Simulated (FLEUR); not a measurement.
## A series of single points on MnI$_{2}$

System: MnI$_{2}$ (P-3m1, 3 atoms in the cell).
Method: Kohn-Sham DFT of a periodic cell, PBE, all-electron, spin-polarised (FLEUR MaX-R8.1 (later development tree)).

The 7 runs differ only in the geometry, by an even scaling of the cell at fixed fractional positions. The structure derives from an entry of the Crystallography Open Database.

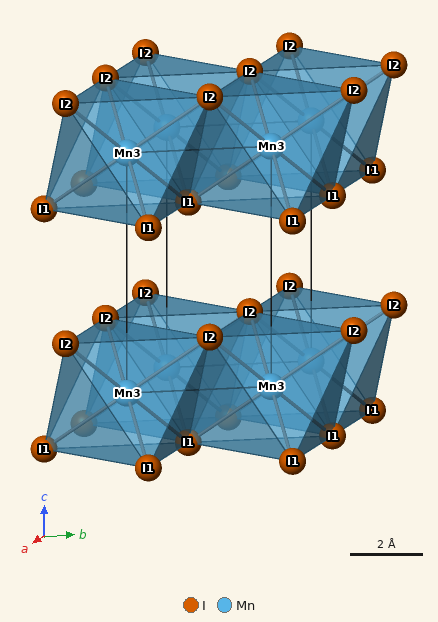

Figure 1. The structure of run 4 (polyhedral view of the cell of the calculation, seen slightly off an axis; polyhedra are completed across the faces of the cell; atoms are numbered from 1 in the order of the input). An atom can appear more than once, as a periodic image.

### Input of run 4
```
<?xml version="1.0" encoding="UTF-8" standalone="no"?>
<fleurInput fleurInputVersion="0.39">
   <comment>
      MnI2                                                                                                
   </comment>
   <calculationSetup>
      <cutoffs Kmax="4.1" Gmax="12.7" GmaxXC="12.7" numbands="0"/>
      <scfLoop itmax="60" minDistance="0.00001" maxIterBroyd="15" imix="Anderson" alpha="0.05" precondParam="0.0" spinf="2.0" sdNocoIR="T"/>
      <coreElectrons ctail="T" frcor="F" kcrel="0" coretail_lmax="0"/>
      <xcFunctional name="pbe" relativisticCorrections="F"/>
      <magnetism jspins="2"/>
      <soc l_soc="F" theta="0.0" phi="0.0" spav="F"/>
      <expertModes spex="0" secvar="F"/>
      <geometryOptimization l_f="T" forcealpha="1.0" forcemix="BFGS" epsdisp="0.0005" epsforce="0.0002"/>
      <ldaU l_linMix="F" mixParam="0.05" spinf="1.0"/>
   </calculationSetup>
   <cell>
      <bzIntegration valenceElectrons="61.0" mode="hist" fermiSmearingEnergy="0.00183747">
         <kPointListSelection listName="default-1"/>
         <!-- k-points included here -->
         <xi:include xmlns:xi="http://www.w3.org/2001/XInclude" href="kpts.xml"> </xi:include>
      </bzIntegration>
      <!-- symmetry operations included here -->
      <xi:include xmlns:xi="http://www.w3.org/2001/XInclude" href="sym.xml"> </xi:include>
      <bulkLattice scale="1.0">
         <bravaisMatrix>
            <row-1>    7.8612606783359995     0.0000000000000000     0.0000000000000000</row-1>
            <row-2>   -3.9306303391679998     6.8080514531289049     0.0000000000000000</row-2>
            <row-3>    0.0000000000000000     0.0000000000000000    12.8879321697720002</row-3>
         </bravaisMatrix>
      </bulkLattice>
   </cell>
   <atomSpecies>
      <species name="Iodine (I)" element="I" atomicNumber="53">
         <mtSphere radius="2.57" gridPoints="877" logIncrement="0.015"/>
         <atomicCutoffs lmax="10" lnonsphr="10"/>
         <electronConfig flipSpins="F">
            <coreConfig>(1s1/2) (2s1/2) (2p1/2) (2p3/2) (3s1/2) (3p1/2) (3p3/2) (4s1/2) (3d3/2) (3d5/2)</coreConfig>
            <valenceConfig>(4p1/2) (4p3/2) (5s1/2) (4d3/2) (4d5/2) (5p1/2) (5p3/2)</valenceConfig>
            <stateOccupation state="(5p1/2)" spinUp="0.833333" spinDown="0.833333"/>
            <stateOccupation state="(5p3/2)" spinUp="1.666667" spinDown="1.666667"/>
         </electronConfig>
         <energyParameters s="5" p="5" d="5" f="4"/>
         <lo type="SCLO" l="1" n="4" eDeriv="0"/>
         <lo type="SCLO" l="1" n="4" eDeriv="1"/>
         <lo type="SCLO" l="2" n="4" eDeriv="0"/>
         <lo type="SCLO" l="2" n="4" eDeriv="1"/>
         <lo type="SCLO" l="0" n="5" eDeriv="2"/>
         <lo type="SCLO" l="3" n="4" eDeriv="2"/>
      </species>
      <species name="Manganese 4.001" element="Mn" atomicNumber="25">
         <mtSphere radius="2.43" gridPoints="827" logIncrement="0.015"/>
         <atomicCutoffs lmax="10" lnonsphr="10"/>
         <electronConfig flipSpins="F">
            <coreConfig>(1s1/2) (2s1/2) (2p1/2) (2p3/2)</coreConfig>
            <valenceConfig>(3s1/2) (3p1/2) (3p3/2) (4s1/2) (3d3/2) (3d5/2)</valenceConfig>
            <stateOccupation state="(3d3/2)" spinUp="1.5005" spinDown="0.4995"/>
            <stateOccupation state="(3d5/2)" spinUp="3.0" spinDown="0.0"/>
         </electronConfig>
         <energyParameters s="4" p="4" d="3" f="4"/>
         <lo type="SCLO" l="0" n="3" eDeriv="0"/>
         <lo type="SCLO" l="1" n="3" eDeriv="0"/>
         <lo type="SCLO" l="1" n="3" eDeriv="1"/>
         <lo type="SCLO" l="2" n="3" eDeriv="2"/>
         <lo type="SCLO" l="3" n="4" eDeriv="2"/>
      </species>
   </atomSpecies>
   <atomGroups>
      <atomGroup species="Iodine (I)">
         <relPos label="                   1">-1.000/3.000 1.000/3.000 -1.000/4.000</relPos>
         <relPos label="                   2">1.000/3.000 -1.000/3.000 1.000/4.000</relPos>
         <force calculate="T" relaxXYZ="TTT"/>
      </atomGroup>
      <atomGroup species="Manganese 4.001">
         <relPos label="                   3">.0000000000 .0000000000 .0000000000</relPos>
         <force calculate="T" relaxXYZ="TTT"/>
      </atomGroup>
   </atomGroups>
   <output dos="F" band="F" slice="F">
      <checks vchk="F" cdinf="F"/>
      <bandDOS minEnergy="-.5*Htr" maxEnergy="0.5*Htr" sigma="0.015" storeEVData="T"/>
      <vacuumDOS vacdos="F" integ="F" star="F" nstars="0" locx1="0.0" locy1="0.0" locx2="0.0" locy2="0.0" nstm="0" tworkf="0.0"/>
      <unfoldingBand unfoldBand="F" supercellX="1" supercellY="1" supercellZ="1"/>
      <plotting iplot="0" polar="F">
         <plot TwoD="T" vec1="  1.0  0.0  0.0" vec2="  0.0  1.0  0.0" vec3="  0.0  0.0  1.0" zero="  0.0  0.0  0.0" file="plot"/>
      </plotting>
      <chargeDensitySlicing numkpt="0" minEigenval="0.0" maxEigenval="0.0" nnne="0" pallst="F"/>
      <specialOutput eonly="F"/>
      <moessbauerParams electricFieldGradient="T" isomerShift="T" coreHyperfine="T" valenceHyperfine="T"/>
      <magneticCircularDichroism mcd="F" energyLo="-10.0" energyUp="0.0"/>
   </output>
  <!-- We include the file relax.xml here to enable relaxations (see documentation) -->
  <xi:include xmlns:xi="http://www.w3.org/2001/XInclude" href="relax.xml"> <xi:fallback/> </xi:include>
</fleurInput>
```

Command:
```bash
inpgen -f crystal.txt -profile fastHighL; fleur_MPI
```

Run 5 has the same physical settings and fractional positions; its lattice vectors (Å) are:
```
   4.187550    0.000000    0.000000
  -2.093775    3.626525    0.000000
   0.000000    0.000000    6.865167
```

### Results, with one run withheld

| run | volume per atom (Å³) | free energy per atom, from the lowest run given (meV) | gap on the mesh (eV) |
| --- | --- | --- | --- |
| 1 | 32.026 | 7.62 | 0.96 |
| 2 | 32.708 | 2.21 | 1.04 |
| 3 | 33.389 | 0.00 | 1.11 |
| 4 | 34.071 | 0.65 | 1.18 |
| 5 | 34.752 | ? | ? |
| 6 | 35.433 | 9.28 | 1.29 |
| 7 | 36.115 | 16.77 | 1.34 |

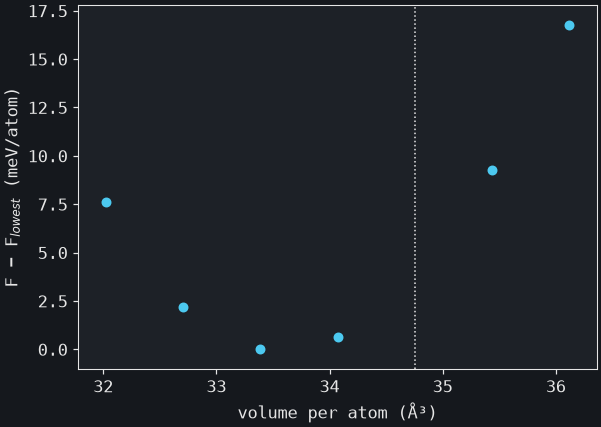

Figure 2. Free energy per atom of the runs given; the dotted line marks run 5.

Estimate the energy of run 5 from the others.

A cubic polynomial in V^(−2/3) (the Birch–Murnaghan form), fitted to the 6 runs given, misses them by under 0.01 meV per atom. With x = V^(−2/3) − 0.09546 Å⁻², it reads F = 0.24455 − 1045.9 x + 8.1201e+05 x² + 2.6503e+06 x³ (meV per atom). At run 5 it gives 3.83 meV per atom, and the run itself gives 3.82. The fit has its minimum at 33.566 Å³ per atom, where V d²F/dV² gives 32 GPa. Cell shape and fractional positions are held, so this is the stiffness under even scaling; the relaxed bulk modulus wasn't computed and can be far lower in a crystal of layers, chains or molecules like this one. The gap on the mesh goes, without turning, from 0.96 eV in run 1 to 1.34 eV in run 7; run 5 has 1.24 eV. These are gaps of this functional on this mesh, which can miss the band edges; they aren't the measured gap.

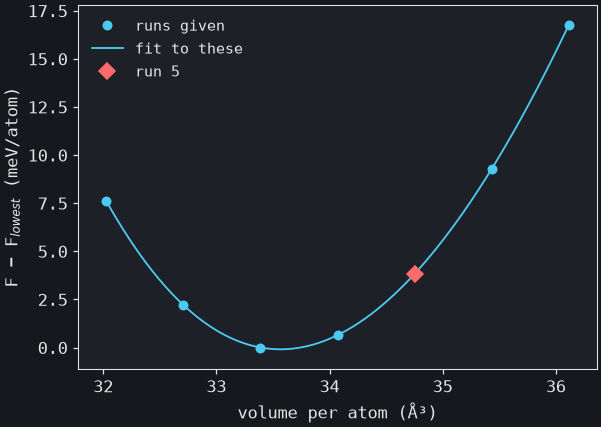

Figure 3. The fit and the withheld run.

### Output (run 5)
```
Welcome to FLEUR        (www.flapw.de)
      MaX-Release 8.1          (www.max-centre.eu)

 ========== k-point set info ==========
 Selected k-point list: default-1
 k-point list type: mesh
 7 x 7 x 4
 Number of k points: 28

 ------------Calculation Setup---------------------------
 Number of MPI-tasks      :            1
 Number of PE/node        :            1
 Number of OMP-threads    :            1
 Most efficient MPI parallelization for:
           1           2           4           7          14          28
 Additional eigenvalue parallelization possible
 Number of basis functions:          959
 Approximate size of matrices (H+S) per k-point:         0.014 GB
 --------------------------------------------------------

 Iteration:     1   Distance:       6.87544108 me/bohr^3

 Iteration:     2   Distance:       6.58653337 me/bohr^3

 Iteration:     3   Distance:       3.84102043 me/bohr^3

 Iteration:     4   Distance:       1.74453254 me/bohr^3

 Iteration:     5   Distance:       0.63521770 me/bohr^3

 Iteration:     6   Distance:       0.26565454 me/bohr^3

 Iteration:     7   Distance:       0.36192664 me/bohr^3

 Iteration:     8   Distance:       0.13840546 me/bohr^3

 Iteration:     9   Distance:       0.07254020 me/bohr^3

 Iteration:    10   Distance:       0.04778636 me/bohr^3

 Iteration:    11   Distance:       0.00399101 me/bohr^3

 Iteration:    12   Distance:       0.00486361 me/bohr^3

 Iteration:    13   Distance:       0.00064842 me/bohr^3

 Iteration:    14   Distance:       0.00042526 me/bohr^3

 Iteration:    15   Distance:       0.00018853 me/bohr^3

 Iteration:    16   Distance:       0.00017732 me/bohr^3

 Iteration:    17   Distance:       0.00009375 me/bohr^3

 Iteration:    18   Distance:       0.00006192 me/bohr^3

 Iteration:    19   Distance:       0.00002350 me/bohr^3

 Iteration:    20   Distance:       0.00000889 me/bohr^3

 ********************************************************************
 Run finished successfully
 Stop message:
   all done
 ********************************************************************
```

Wall times with 3 atoms in the input: PBE equation of state (6 runs), 3.6 to 4.6 min each; PBE single point, 6.9 min. They ran on one thread of Intel Xeon 6975P-C (Granite Rapids). Each time covers all that its run computed. The hosts were shared with other jobs, which can slow a run.
